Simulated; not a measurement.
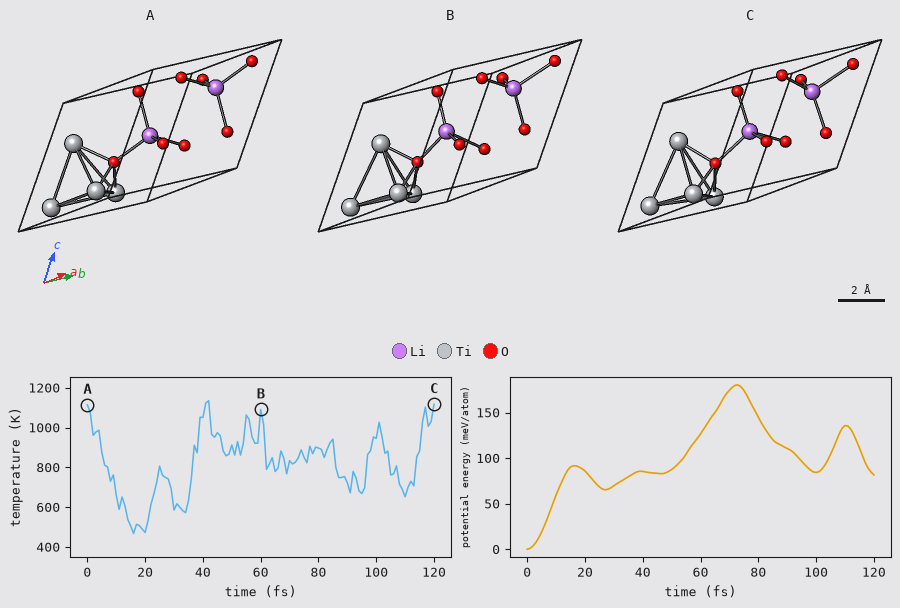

Molecular dynamics of a 14-atom cell of LiTi2O4 (set up in Fd-3m), 120 fs long. Frames (A at 0 fs, B at 60 fs, C at 120 fs) and the history of the run. Style: ball-and-stick. Shown: the reduced simulation cell, from a free direction. Bonds to atoms that aren't drawn are left out. Lengths and directions refer to the drawn axes.

Level of theory: DFT PBE, scalar-relativistic, plane waves, PAW. Run with plane-wave cutoff 420 eV; k-point mesh 2 × 2 × 2; Fermi-Dirac smearing 0.05 eV; low-accuracy preset; Langevin thermostat (NVT); set temperature 1200 K; time step 1 fs; friction 0.02 per fs.

### What do the frames and curves show?

Over the second half the temperature averages 845 K (spread ±112 K). The potential energy is still drifting at the end, so the run hasn't reached equilibrium. The potential energy in the second half lies on average 126 meV per atom above the first frame. In the second half of the run the atoms are, in the root-mean-square, this far from where they began (common drift taken out): Li 0.27 Å, Ti 0.22 Å, O 0.17 Å. That is small against the typical shortest distance between atoms in the first frame, about 2.0 Å: the atoms vibrate about their sites and the arrangement holds.

Limits of the set-up: the k-point mesh is coarse for a cell with partly filled bands; the program's low-accuracy preset was used.

A run of the PBE dynamics calculation behind this (14 atoms in its input) took 14 min of wall time on one thread of Arm Neoverse N1. Command: `dft run input.yaml --threads 1 --pin off --max-ram 3072MiB --backend cpu --events-out ev --progress --plain --runs-dir out`. The host was shared, and the program was a development build.
